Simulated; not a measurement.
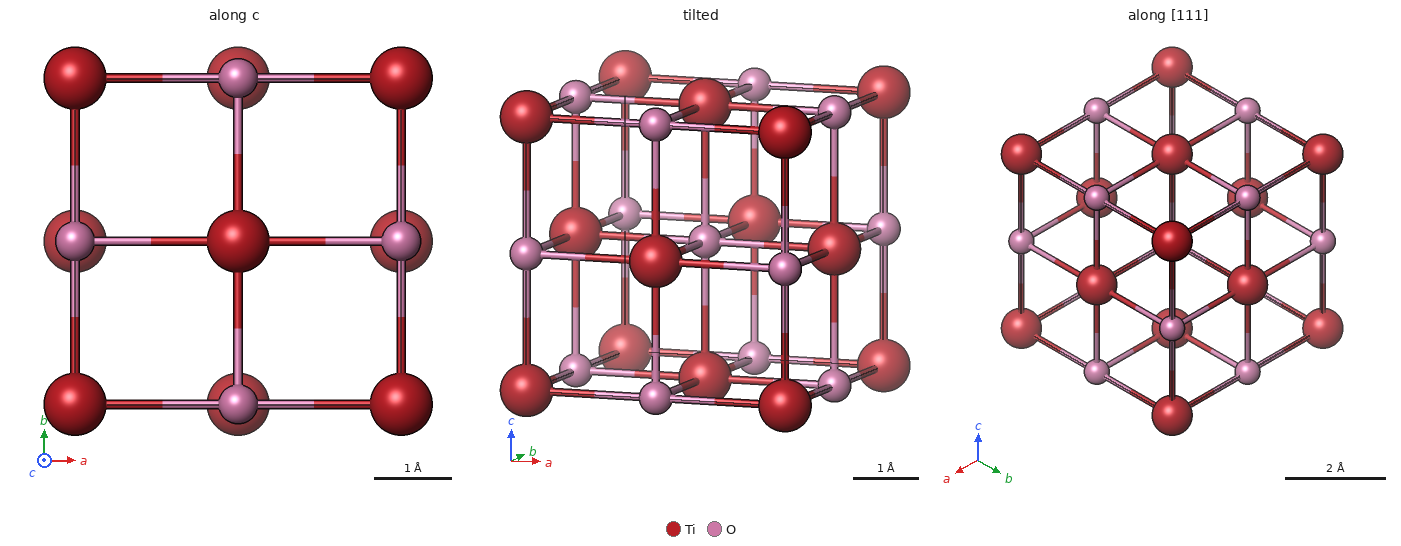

A ball-and-stick rendering, viewed along the c axis, slightly off an axis and along [111]. The lines enclose the conventional unit cell; boundary atoms appear with their images.

Cell constants: a = 4.281 Å, b = 4.281 Å, c = 4.281 Å, α = 90.00°, β = 90.00°, γ = 90.00°.

**What is the formula unit?**

TiO. The cell holds 4 Ti, 4 O, counting shared atoms by their share.

**Which of the 230 space groups is it?**

Fm-3m (No. 225), with Ti on 4a and O on 4b.

**Identify the structure type.**

Rock salt (NaCl type).

**To which atoms is each O bonded?**

Each O has six Ti in an octahedral arrangement at about 2.1 Å.

The structure comes from a structure listed in the Materials Project. Earlier steps of the study may have refined or changed the cell and positions. A calculation with the program used it as input.

Timing: the PBE single point behind this (2 atoms in its input) took 13 s of wall time on one thread of Intel Xeon 6975P-C (Granite Rapids), with a peak memory of 0.47 GiB. The host was shared, so the time is rough. The program was a development build.
